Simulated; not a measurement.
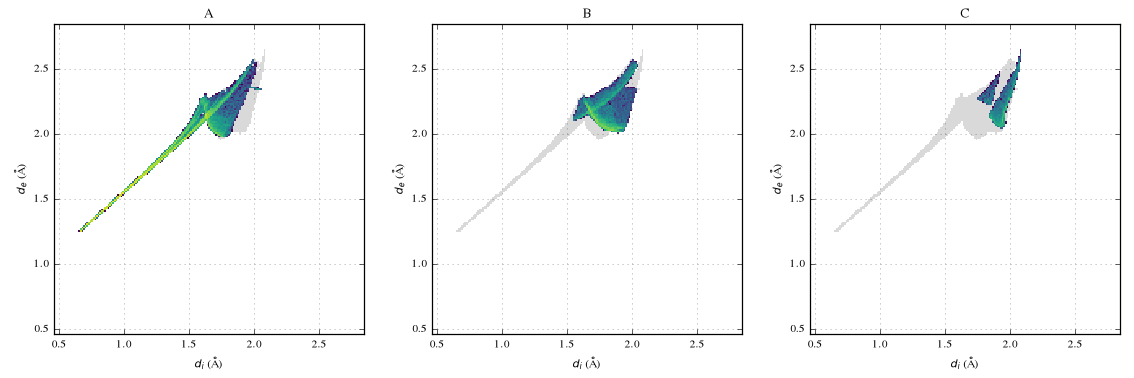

Fingerprint plots of the Hirshfeld surface computed for the H$_{3}$O molecule in H₃ClO (R3m), each panel colouring one kind of contact over the whole plot in grey. The kinds are Cl···H, H···H, H···O, in shuffled order.

The surface is where the fragment's share of the procrystal density (the sum of the densities of spherically averaged neutral Hartree-Fock atoms) equals one half. d_i and d_e are the distances from the surface to the nearest nucleus inside and outside. Van der Waals radii (Alvarez): H 1.20 Å, Cl 1.82 Å, O 1.50 Å. X–H bonds are as in the structure, not normalised.

The cell is taken from the input geometry of an electronic-structure calculation (not necessarily at equilibrium).

```
H Cl O
1.0
     4.78187    0.00000    0.00000
    -2.39093    4.14122    0.00000
     0.00000    0.00000   10.44958
H Cl O
9 3 3
Direct
  0.56773 0.78387 0.08063
  0.21613 0.78387 0.08063
  0.21613 0.43227 0.08063
  0.23440 0.11720 0.41397
  0.88280 0.11720 0.41397
  0.88280 0.76560 0.41397
  0.90107 0.45053 0.74730
  0.54947 0.45053 0.74730
  0.54947 0.09893 0.74730
  0.33333 0.66667 0.68198
  0.00000 0.00000 0.01532
  0.66667 0.33333 0.34865
  0.33333 0.66667 0.11345
  0.00000 0.00000 0.44679
  0.66667 0.33333 0.78012
```

Which panel shows which contact, and what share of the surface does each take?

Answer. A: Cl···H, 65 % of the area, smallest d_i + d_e about 1.9 Å. B: H···H, 21 % of the area, smallest d_i + d_e about 3.7 Å. C: H···O, 7 % of the area, smallest d_i + d_e about 4.0 Å.

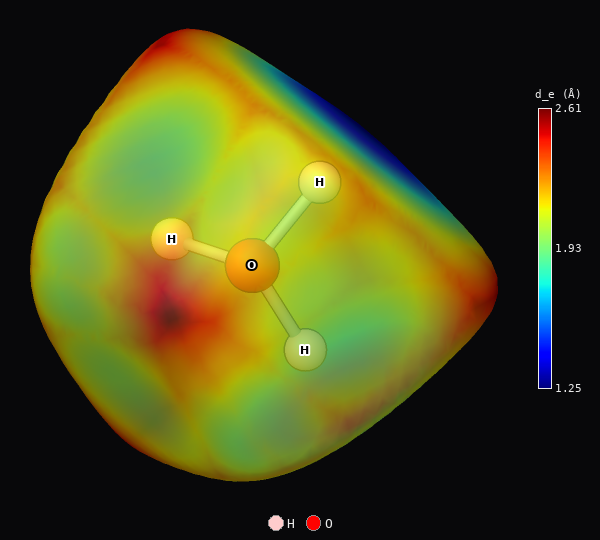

Hirshfeld surface computed for the H$_{3}$O molecule in H$_{3}$ClO (R3m), coloured by d_e.

Time and hardware: the LDA single point behind this (5 atoms in its input) needed 1.4 s of wall time on one thread (processor not recorded). The program was a development build.
